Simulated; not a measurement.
**Single-point calculation, with input and output: Zr₁₅O₃₂ (charge −2) (part 3 of 3)**

Continued. System: Zr₁₅O₃₂ (defect cell, 47 atoms in the cell, total charge −2). Method: DFT PBE, scalar-relativistic, plane waves, PAW, spin-polarised; cutoff 420 eV, 2×2×2 k-mesh, Gaussian smearing of 0.05 eV, collinear spins. The structure derives from an entry of the Crystallography Open Database.

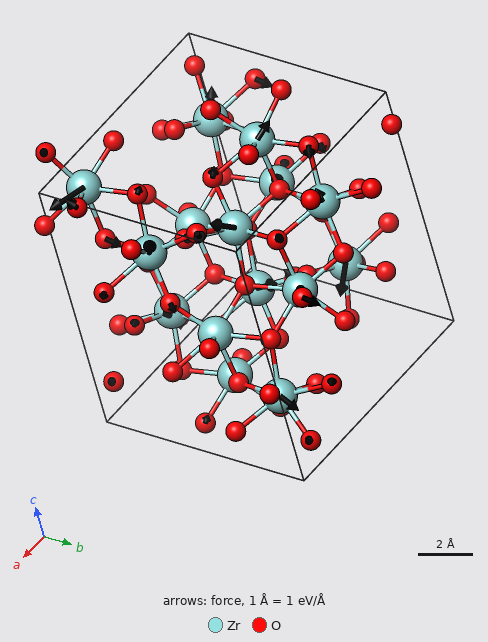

Figure 1. Forces on the atoms as black arrows (ball-and-stick view of the cell of the calculation, seen at an oblique angle; bonded neighbours outside the cell are drawn too); the smallest are left out. The largest act on Zr11 (1.68 eV/Å); Zr7 (1.45 eV/Å); Zr4 (1.35 eV/Å); Zr6 (1.26 eV/Å), among others. Atoms are counted from 1 in the order of the input and aren't labelled in the picture. The geometry is not a stationary point of this energy.

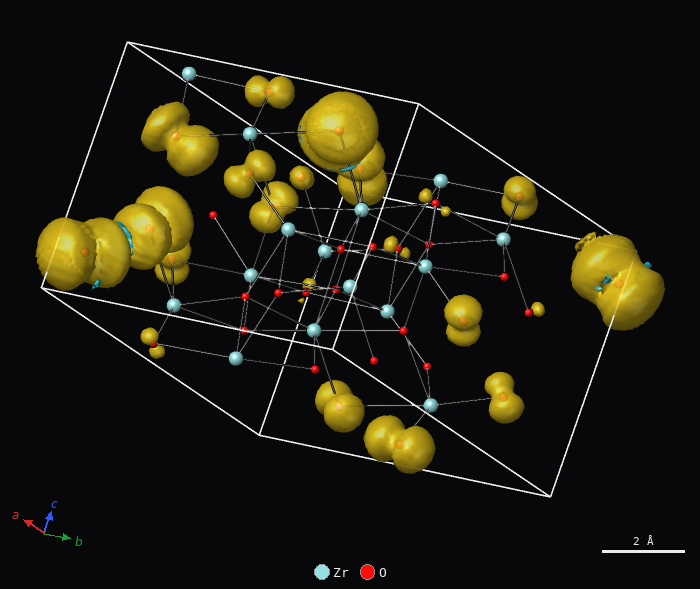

Figure 2. Isosurfaces of the spin density (up minus down) at +0.01 (yellow) and −0.01 e/Å³ (cyan), seen at an oblique angle. Sticks mark near contacts. The outline is the calculation cell. The cell of the calculation (47 atoms) carries 2.0 μB net. In a PAW calculation such maps are meaningful between the atoms, not at the nuclei.

Run time: a run of the calculation behind this (47 atoms in its input) took 3.3 min on 4 threads of Arm Neoverse V1, with a peak memory of 3.6 GiB. The command was `dft run input.yaml --threads 4 --pin off --max-ram 10240MiB --backend cpu --events-out ev --progress --plain --runs-dir out`. The host was shared, and the program was a development build.
